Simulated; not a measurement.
# Ta$_{4}$N$_{3}$: what the fields show

Input

```
crystal:
  lattice:
    - [-4.3571443853, 0.0, 0.0]
    - [0.0, -4.3571443853, 0.0]
    - [0.0, 0.0, 8.5453519637]
  atoms:
    - { symbol: Ta, position: [0.5, 0.0, 0.0] }
    - { symbol: Ta, position: [0.0, 0.5, 0.5] }
    - { symbol: Ta, position: [0.0, 0.0, 0.2607537444] }
    - { symbol: Ta, position: [0.5, 0.5, 0.7607537444] }
    - { symbol: Ta, position: [0.5, 0.0, 0.5] }
    - { symbol: Ta, position: [0.0, 0.5, 0.0] }
    - { symbol: Ta, position: [0.5, 0.5, 0.2392462556] }
    - { symbol: Ta, position: [1.0, 1.0, 0.7392462556] }
    - { symbol: "N", position: [0.5, 1.0, 0.75] }
    - { symbol: "N", position: [0.0, 0.5, 0.25] }
    - { symbol: "N", position: [0.0, 0.0, 0.0] }
    - { symbol: "N", position: [0.5, 0.5, 0.5] }
    - { symbol: "N", position: [1.0, 0.5, 0.75] }
    - { symbol: "N", position: [0.5, 0.0, 0.25] }
basis:
  ecutwfc: 420
kpoints:
  mp_grid: { grid: [9, 9, 5] }
hamiltonian:
  xc: pbesol
scf:
  occupations: { method: gaussian, width: 0.15 }
output:
  forces: true
  stress: true
  eigenvalues: true
  write_density: true
  write_potential: true
  elf: true
  volumetric_format: npy
```

Launched as:

```sh
dft run input.yaml --threads 2 --pin off --max-ram 5120MiB --backend cpu --events-out ev --progress --plain --runs-dir out
```

Below, planes, directions and counts refer to the conventional cell (a = 4.36 Å, b = 4.36 Å, c = 8.55 Å, α = 90.00°, β = 90.00°, γ = 90.00°).

Space group I4/mmm; a cell that goes back to a database of computed crystals (as listed there, or changed since), not necessarily the ambient phase.

All numbers below come from DFT PBEsol, scalar-relativistic, plane waves, PAW.

In a PAW calculation such maps are meaningful between the atoms, not at the nuclei.

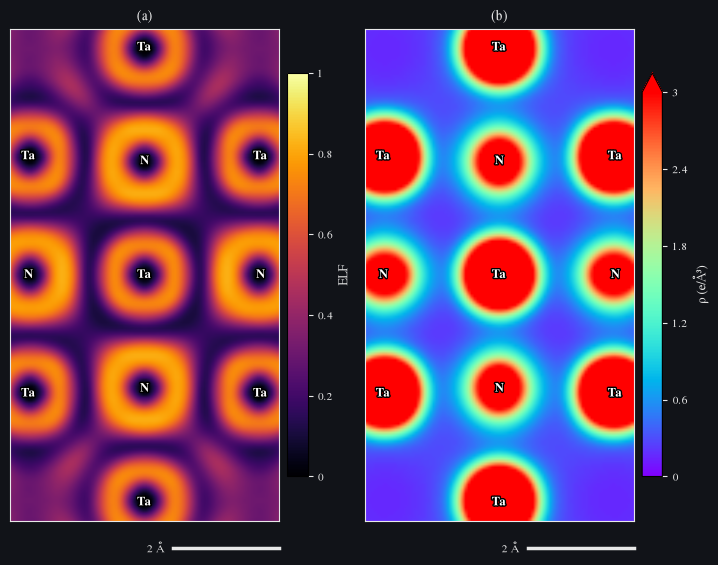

Figure 1. (a) electron localisation function; (b) valence charge density (pseudo) on the (010) plane of the conventional cell.

Question: Interpret the plot.

Answer: The plane passes through Ta and N nuclei.
Ta–N (2.14 Å): ρ is about 0.63 e/Å³ halfway; the ELF peaks at about 0.80 in the valence shell of N, 0.6 Å from its nucleus, and is about 0.15 at the midpoint: no localised pair shows between them.
Ta–Ta (2.99 Å): ρ at the midpoint is about 0.29 e/Å³; the ELF is about 0.35 at the midpoint.
Ta–N (2.18 Å): ρ is about 0.57 e/Å³ halfway; the ELF peaks at about 0.80 in the valence shell of N, 0.6 Å from its nucleus, and drops to about 0.15 between the two atoms (no localised pair shows between them).
Ta–N (2.23 Å): ρ is about 0.53 e/Å³ halfway; the ELF peaks at about 0.80 in the valence shell of N, 0.6 Å from its nucleus, and is about 0.15 at the midpoint (no shared electron pair shows on this line).
Between the atoms the lowest density in this plane is 0.15 e/Å³.
The features right at Ta lie inside the PAW spheres, where the map follows smoothed inner orbitals and isn't to be read closely.

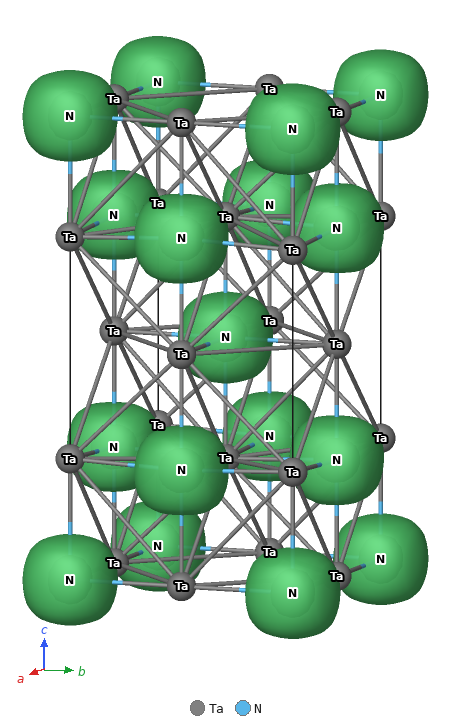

Figure 2. Isosurface of the ELF at 0.65 (green), seen slightly off an axis. Core shells and regions of very low density are left out. Sticks mark near contacts.

Question: Describe the localisation domains.

Answer: At this value the surface marks out six regions wrapped around N (the valence shell of each), counted in one cell of 14 atoms. Regions shared between cells count once.

Question: Metal or insulator at this level of theory?

Answer: It has no gap at the Fermi level in this calculation; for some compounds with open d or f shells that is a failure of the functional, or of the magnetic order tried, and not a property.

The PBEsol single point behind this (14 atoms in its input) needed 6.6 s of wall time on 2 threads of AMD EPYC 9R45 (Zen 5), with a peak memory of 0.77 GiB. The host was shared with other jobs. The program was a development build.
